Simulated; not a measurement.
A periodic structure is given below.

```cif
data_structure
_symmetry_space_group_name_H-M 'P 1'
_symmetry_Int_Tables_number 1
_cell_length_a 3.7535
_cell_length_b 3.7535
_cell_length_c 5.9122
_cell_angle_alpha 90.000
_cell_angle_beta 90.000
_cell_angle_gamma 120.000
_cell_volume 72.14
loop_
_atom_site_label
_atom_site_type_symbol
_atom_site_fract_x
_atom_site_fract_y
_atom_site_fract_z
_atom_site_occupancy
Sn1 Sn 0.33333 0.66667 0.00819 1
Se1 Se 0.00000 0.00000 0.73600 1
S1 S 0.66667 0.33333 0.25581 1
```

**Say what kind of structure these coordinates give.**

Its composition is SnSeS. The space group is P3m1 (No. 156); the lattice is primitive hexagonal. The cell holds 3 atoms (1 Sn, 1 Se, 1 S), Z = 1. About every Sn there are three Se and three S in an octahedral arrangement (2.70 Å to Se, 2.62 Å to S). The Se atoms are each bonded to three Sn in a trigonal pyramidal arrangement at 2.70 Å. S sits among three Sn in a trigonal pyramidal arrangement at 2.62 Å. The contacts within bonding distance build SnSeS layers parallel to (001).

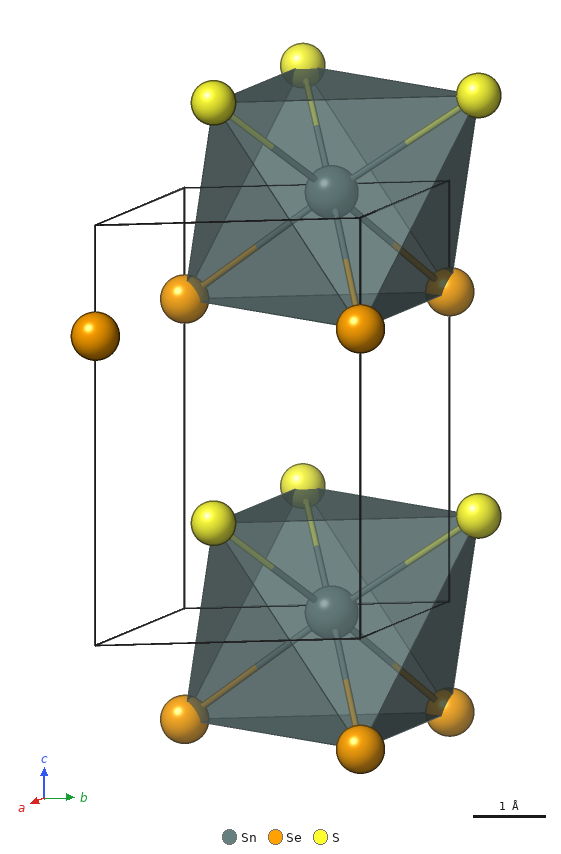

View slightly off an axis, drawn as a polyhedral model. The edges of the conventional unit cell are marked. A few atoms beyond the faces are included. Colours: tin teal, selenium orange, sulfur yellow.

The structure was taken from a structure based on an entry of the Materials Project. Relaxation method: unnamed code, DFT PBE+D3(BJ), scalar-relativistic, plane waves, PAW.

Timing: a run of the PBE+D3(BJ) cell relaxation behind this (3 atoms in its input) needed 30 s of wall time on 4 threads of Intel Xeon Platinum 8259CL (Skylake/Cascade Lake), with a peak memory of 0.6 GiB. The command was `dft run input.yaml --threads 4 --pin off --max-ram 9216MiB --backend cpu --events-out ev --progress --plain --runs-dir out`. The host was shared, so the time is rough. The program was a development build.
